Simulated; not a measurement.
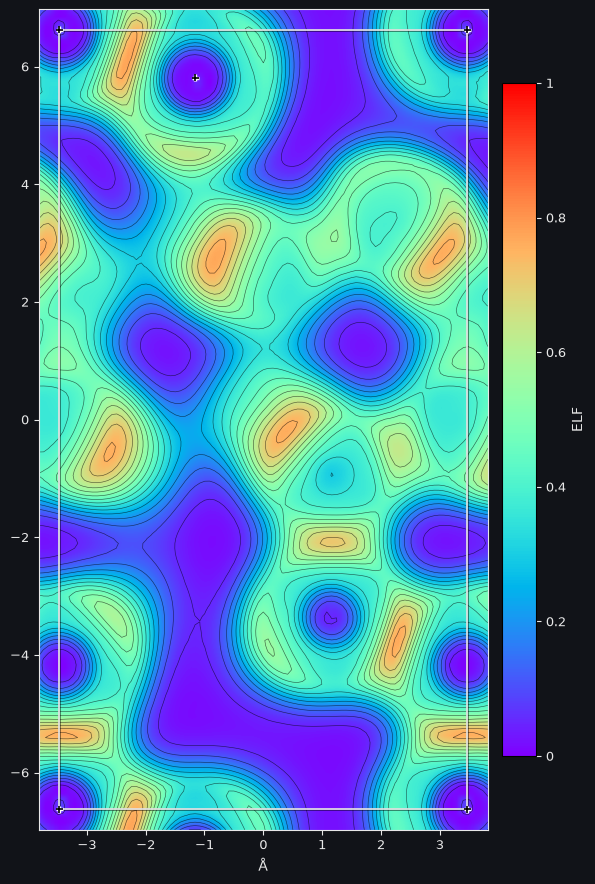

The electron localisation function on a plane through atoms (crosses mark nuclei in the plane).

The calculation used DFT r2SCAN, scalar-relativistic, plane waves, PAW.

Candidates:
A. Ti2O, a = 4.70 Å, b = 2.93 Å, c = 8.15 Å, α = 90.00°, β = 92.05°, γ = 90.00°. Space group P2/m; a cell that goes back to a database of computed crystals (as listed there, or changed since), not necessarily the ambient phase; computed without spin polarisation.
B. Ge, a = 4.00 Å, b = 6.93 Å, c = 13.25 Å, α = 90.00°, β = 96.94°, γ = 90.00°. Space group C2; a cell that goes back to a database of computed crystals (as listed there, or changed since), not necessarily the ambient phase; not relaxed (largest force 1.1 eV/Å).

Question: Which candidate gave the map?

Answer: Candidate B: Ge on the (100) plane of the conventional cell, which holds Ge. Ge–Ge (2.45 Å): the ELF peaks at about 0.80 between the atoms.

Wall times: r2SCAN single point (8 atoms), 58 s; r2SCAN cell relaxation (9 atoms), 8 min. They ran on 2 threads of virtual AMD Turin (Zen 5). The times give a sense of scale, and aren't a controlled comparison. The hosts were shared, and the program was a development build.
